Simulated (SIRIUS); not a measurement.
# Energy of O along an even scaling of the cell

System: O (R-3m, 2 atoms in the cell).
Method: Kohn-Sham DFT of a periodic cell, PBE, dojo-sr-pbe-0.4.1-standard, no spin polarisation (SIRIUS 7.10.0).

The 7 runs differ only in the geometry, by an even scaling of the cell at fixed fractional positions. The structure derives from a Materials Project entry.

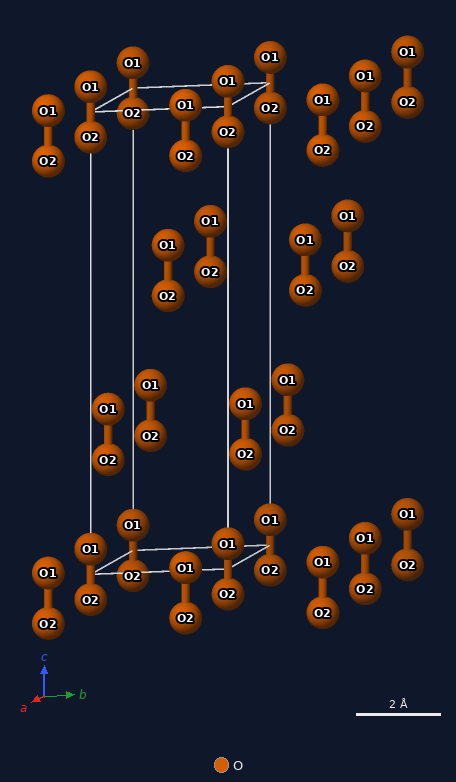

Figure 1. The structure of run 4 (ball-and-stick view of the cell 3 times as large as that of the calculation, set on its symmetry axes, repeated 2 × 2 × 1, seen slightly off an axis; atoms are numbered from 1 in the order of the input).

## Input of run 4
```
{
  "control": {
    "processing_unit": "cpu",
    "verbosity": 2,
    "num_bands_to_print": 13,
    "print_forces": true,
    "print_stress": true
  },
  "parameters": {
    "electronic_structure_method": "pseudopotential",
    "xc_functionals": ["XC_GGA_X_PBE", "XC_GGA_C_PBE"],
    "gk_cutoff": 9.2,
    "pw_cutoff": 18.4,
    "ngridk": [9, 9, 9],
    "shiftk": [0, 0, 0],
    "smearing": "fermi_dirac",
    "smearing_width": 0.0018374661,
    "num_bands": 13,
    "num_mag_dims": 0,
    "num_dft_iter": 100,
    "energy_tol": 1e-08,
    "density_tol": 1e-06
  },
  "iterative_solver": {
    "type": "davidson",
    "min_tolerance": 1e-10
  },
  "mixer": {
    "type": "anderson",
    "beta": 0.7,
    "max_history": 8
  },
  "settings": {
    "tol_ne": 1e-10
  },
  "unit_cell": {
    "lattice_vectors": [
      [3.165192813277, 1.827424922834, 7.052456992869],
      [-3.165192813277, 1.827424922834, 7.052456992869],
      [0.0, -3.654849845479, 7.052456992869]
    ],
    "atom_coordinate_units": "lattice",
    "atom_types": ["O"],
    "atom_files": {
      "O": "O.json"
    },
    "atoms": {
      "O": [
        [0.05461472, 0.05461472, 0.05461472],
        [0.94538528, 0.94538528, 0.94538528]
      ]
    }
  }
}
```

Command:
```bash
upf_to_json O.upf
OMP_NUM_THREADS=1 sirius.scf --input=sirius.json --output=out.json --task=0
```

Run 2 differs from it as follows:
```diff
-      [3.165192813277, 1.827424922834, 7.052456992869],
-      [-3.165192813277, 1.827424922834, 7.052456992869],
-      [0.0, -3.654849845479, 7.052456992869]
+      [3.122414693521, 1.802726963756, 6.957141835752],
+      [-3.122414693521, 1.802726963756, 6.957141835752],
+      [0.0, -3.605453927512, 6.957141835752]
```

## Results, with one run withheld

```csv
run,volume per atom (Å³),"free energy per atom, from the lowest run given (meV)",pressure (GPa)
1,17.046,0.00,−0.43
2,17.409,?,?
3,17.772,6.73,−2.55
4,18.134,13.44,−3.45
5,18.497,22.10,−4.26
6,18.860,32.49,−4.99
7,19.223,44.45,−5.64
```

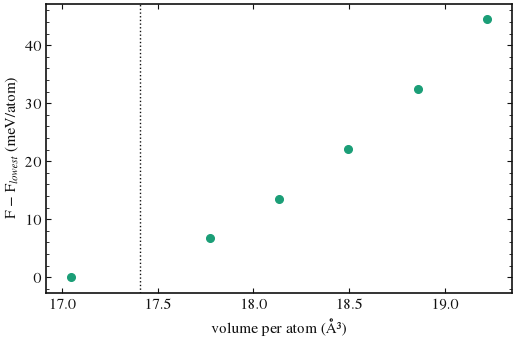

Figure 2. Free energy per atom of the runs given; the dotted line marks run 2.

Fit the runs given and predict run 2.

A cubic polynomial in V^(−2/3) (the Birch–Murnaghan form), fitted to the 6 runs given, misses them by under 0.01 meV per atom. With x = V^(−2/3) − 0.14436 Å⁻², it reads F = 15.59 − 4300 x + 2.9313e+05 x² + 1.0247e+05 x³ (meV per atom). At run 2 it gives 2.16 meV per atom, and the run itself gives 2.16. The slope of the fit gives a pressure −dF/dV of −1.50 GPa there, and the run prints −1.54 GPa. The fit has no minimum inside this range.

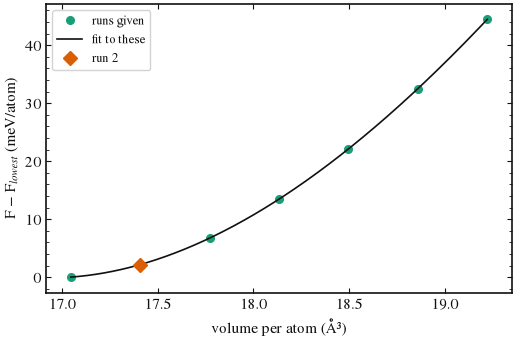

Figure 3. The fit and the withheld run.

## Some lines of the output (run 2)
```
[...]
[find] Free energy (E-TS)             :     -32.88938446 (Ha),     -65.77876893 (Ry)
[find] Efermi                         :      -0.01598451
[find] Total energy                   :     -32.88801433 (Ha),     -65.77602867 (Ry)
[find] Free energy (E-TS)             :     -32.88938510 (Ha),     -65.77877019 (Ry)
[find] Efermi                         :      -0.01556178
[find] Total energy                   :     -32.88801405 (Ha),     -65.77602809 (Ry)
[find] Free energy (E-TS)             :     -32.88938513 (Ha),     -65.77877025 (Ry)
[find] Efermi                         :      -0.01562654
[find] Total energy                   :     -32.88801408 (Ha),     -65.77602815 (Ry)
[find] Efermi                         :      -0.01562348
[find] Efermi                         :      -0.01562371
[find] Efermi                         :      -0.01562373
[find] Efermi                         :      -0.01562376
[find] Efermi                         :      -0.01562375
```

Cost: 7 timed runs behind this (PBE single point; inputs of 2 atoms) took 77 to 98 s of wall time each (median 95 s), on one thread of Arm Neoverse V1. The hosts were shared with other jobs, which can slow a run.
